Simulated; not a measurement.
**Energy of Ti along a strain of the cell**

System: Ti (I4/mmm, 1 atom in the cell).
Method: DFT r2SCAN, scalar-relativistic, plane waves, PAW, no spin polarisation.

The 5 runs differ only in the geometry, by a strain of the cell at fixed fractional positions. Against run 3, the strain is εxx = η and εyy = η. The structure derives from an entry of the Crystallography Open Database.

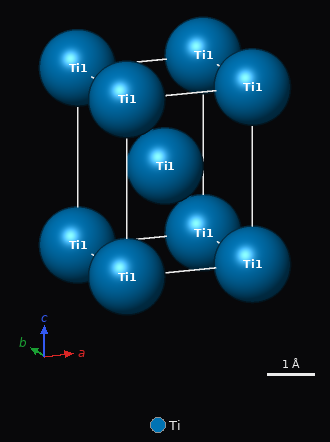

Figure 1. The structure of run 3 (spheres-only view of the cell 2 times as large as that of the calculation, set on its symmetry axes, seen slightly off an axis; atoms are numbered from 1 in the order of the input). An atom can appear more than once, as a periodic image.

### Input of run 3
```yaml
crystal:
  lattice:
    - [0.0, 2.03, 1.9488]
    - [2.03, 0.0, 1.9488]
    - [2.03, 2.03, 0.0]
  atoms:
    - { symbol: Ti, position: [0.0, 0.0, 0.0] }
basis:
  ecutwfc: 500
kpoints:
  mp_grid: { grid: [20, 20, 20] }
hamiltonian:
  xc: r2scan
scf:
  occupations: { method: gaussian, width: 0.15 }
output:
  forces: true
  stress: true
  eigenvalues: true
```

Command:
```bash
dft run input.yaml --threads 1 --pin off --max-ram 2560MiB --backend cpu --events-out ev --progress --plain --runs-dir out
```

Lattice vectors (Å) and fractional positions of run 3:
```
   0.000000    2.030000    1.948800
   2.030000    0.000000    1.948800
   2.030000    2.030000    0.000000
Ti  0.000000  0.000000  0.000000
```

Run 2 differs from it as follows:
```diff
-    - [0.0, 2.03, 1.9488]
-    - [2.03, 0.0, 1.9488]
-    - [2.03, 2.03, 0.0]
+    - [0.0, 1.9488, 1.9488]
+    - [1.9488, 0.0, 1.9488]
+    - [1.9488, 1.9488, 0.0]
```

### Results, with one run withheld

```csv
run,strain parameter η (%),"free energy per atom, from the lowest run given (meV)",pressure (GPa)
1,−8.0000,391.63,39.95
2,−4.0000,?,?
3,0.0000,32.25,9.83
4,4.0000,0.00,−0.13
5,8.0000,42.91,−7.59
```

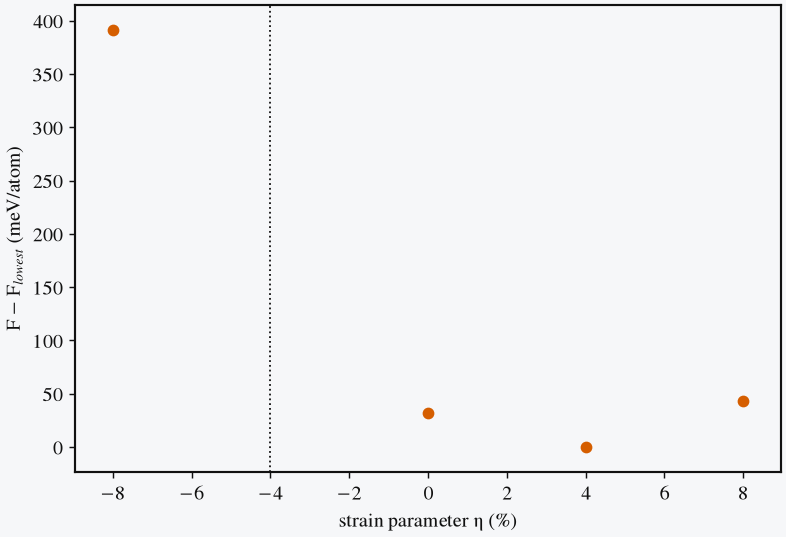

Figure 2. Free energy per atom of the runs given; the dotted line marks run 2.

Estimate the energy of run 2 from the others.

A quadratic polynomial in the coordinate, fitted to the 4 runs given, misses them by at most 5.05 meV per atom. With x = η − 1.0000, it reads F = 17.24 − 15.954 x + 2.8416 x² (meV per atom). At run 2 it gives 168.05 meV per atom, and the run itself gives 156.52. The fit has its minimum at η = 3.8072 %.

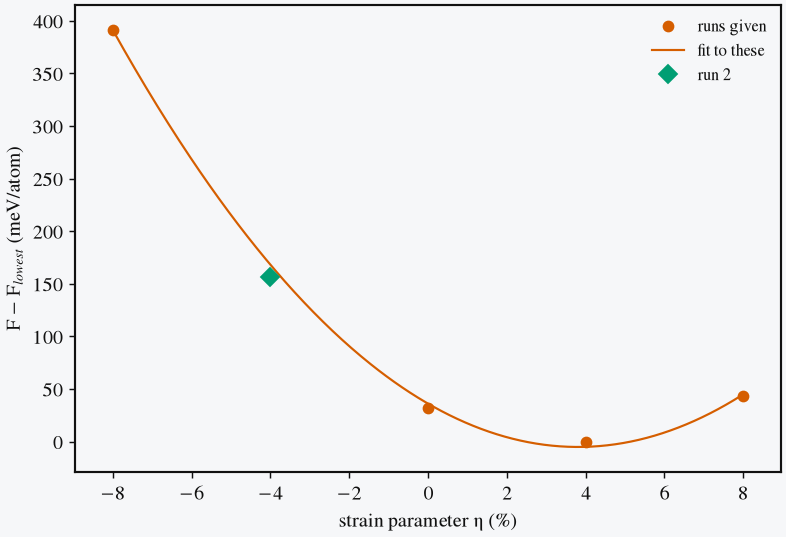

Figure 3. The fit and the withheld run.

### Output, shortened to warnings, some set-up lines, iterations and results (run 2)
```
Basis set: ecut = 500 eV, 339 PW (Γ), exchange–correlation on 96×96×96 points (64 copies of the dense FFT grid, shifted against one another)
Symmetry: 48 space group operations
k-points: 256 of 8000
Initial density: superposition of atomic densities (neutral atoms: chi_scale 0, normalization atom), corrected by the library's trained network
[...]
SCF iter   1: F=—  HF=-2504.098604 eV  |F-HF|=—  |Δ(HF+E_count)|=         —  Δρ=1.37e-2  dr2=2.31e-2  dr2_τ=1.51e-2  ethr=1.77e-3  ⟨swp⟩=4.5  Hψ=13508  notcnv=0
SCF iter   2: F=—  HF=-2504.142509 eV  |F-HF|=—  |Δ(HF+E_count)|=   4.39e-2  Δρ=3.98e-3  dr2=1.08e-3  dr2_τ=4.84e-4  ethr=1.92e-4  ⟨swp⟩=2.8  Hψ=6943  notcnv=0  defer=8
SCF iter   3: F=—  HF=-2504.142875 eV  |F-HF|=—  |Δ(HF+E_count)|=   3.66e-4  Δρ=1.89e-3  dr2=1.69e-4  dr2_τ=5.88e-5  ethr=9.03e-6  ⟨swp⟩=2.8  Hψ=4027  notcnv=0  defer=8
SCF iter   4: F=—  HF=-2504.143338 eV  |F-HF|=—  |Δ(HF+E_count)|=   4.64e-4  Δρ=9.56e-5  dr2=6.24e-7  dr2_τ=3.27e-7  ethr=1.41e-6  ⟨swp⟩=2.0  Hψ=3980  notcnv=0  defer=8
SCF iter   5: F=—  HF=-2504.143343 eV  |F-HF|=—  |Δ(HF+E_count)|=   4.78e-6  Δρ=2.47e-5  dr2=5.18e-8  dr2_τ=5.81e-9  ethr=5.20e-9  ⟨swp⟩=2.0  Hψ=3975  notcnv=0  defer=8
SCF iter   6: F=-2504.143343 eV  HF=-2504.143343 eV  |F-HF|=2.14e-9  |Δ(HF+E_count)|=   6.39e-8  Δρ=4.60e-6  dr2=2.10e-9  dr2_τ=1.77e-10  ethr=4.32e-10  ⟨swp⟩=2.1  Hψ=9254  …
SCF 1 converged in 6 iterations: F = -2504.143343 eV  dr2 = 2.10e-9
SCF converged after 6 iterations
Free energy (F): -2504.143343 eV
Harris-Foulkes:  -2504.143343 eV  (|F-HF|=2.14e-9)
Internal energy: -2504.128921 eV  (E = F + TS)
E sigma→0 (E₀):  -2504.136132 eV
Entropy (-TS):   -0.014422 eV (-14.422 meV/atom)
Fermi energy:    15.978608 eV
--- Per-component energies (eV) ---
  E_band       = -135.814709
  E_kinetic    = 277.391015
  E_local      = -721.662153  (includes V_loc(G=0)·N_el)
  E_nonlocal   = 8.039846
  E_hartree    = 303.826422
  E_xc         = -94.188651
  E_vxc        = -134.811601  (∫ρ·V_xc dr)
  E_paw        = -1057.693588  (= ΣΔE_a)
  E_vpaw       = -181.727434  (= ΣTr[D̂ρ^β])
  E_aug_tail   = 0.000101  (compensation charges beyond the density's cutoff)
  E_vtau       = 9.304145  (kinetic-family band-sum trace: ∫τ·v_τ [+ j·A + Jᵃ·Aᵃ] dr)
  E_ewald      = -1219.588456
  E_core_change = -0.253457  (= ΣΔE_core)
  E_smearing   = -0.014422  (= −TS)
  E_closure    = -0.000000  (closes the sum)
  Σ components = -2504.143343   (vs F -2504.143343, Δ=0.00e0)
--- Forces (eV/Å), atoms counted from 1 ---
  atom   1  Ti    -0.00000000    -0.00000000    -0.00000000
  max |Σ_I F_I| component: 6.57e-32 eV/Å
--- Stress (GPa, compression-positive) ---
       22.898834      -0.000000       0.000000
        0.000000      22.898834      -0.000000
        0.000000       0.000000      22.898834
  P = ⅓ Tr σ = 22.8988 GPa (228.988 kbar)
```

Cost: 5 timed runs behind this (r2SCAN single point) took 6.4 to 15 s of wall time each (median 14 s), on one thread of Arm Neoverse V1. The hosts were shared with other jobs. The program was a development build.
